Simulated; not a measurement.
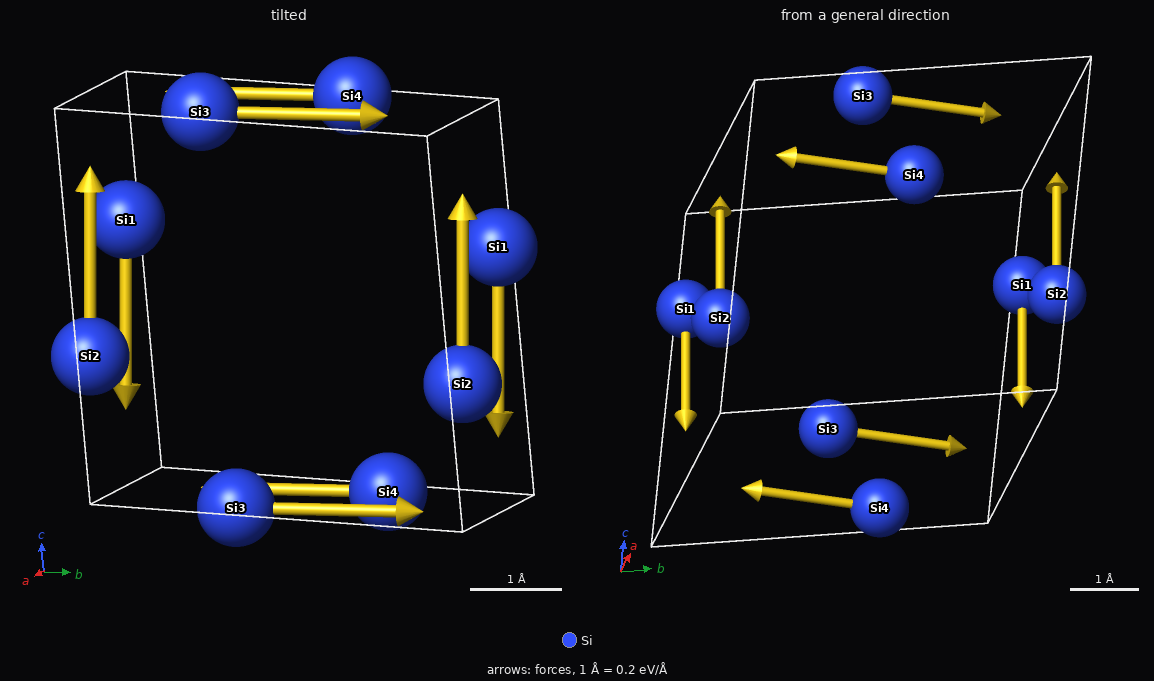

Structure drawing (spheres-only), viewed slightly off an axis and from a general direction. The parallelepiped is the cell (the run's own, in a reduced setting). The arrows are the computed forces on the atoms.

System: Si. The numbers come from DFT LDA, scalar-relativistic, plane waves, PAW, using 420 eV cutoff, k-points about 0.19 Å⁻¹ apart, Gaussian smearing of 0.03 eV, no spin polarisation.

Q: Would an optimiser stop at this geometry?

A: No. The atoms still feel forces of up to about 0.34 eV/Å, far above a usual threshold of 0.01 to 0.03 eV/Å.

Q: Identify the atom with the maximum force.

A: All Si atoms, about 0.34 eV/Å.

Starting structure: a structure listed in the Materials Project. The cell was then strained or its atoms displaced on purpose. It was the input of a calculation with the program.

Cost: the LDA single point behind this (4 atoms in its input) took 15 s (wall time) on one thread of Intel Xeon at 2.5 GHz (Skylake/Cascade Lake), with a peak memory of 0.39 GiB. The host was shared with other jobs. The program was a development build.
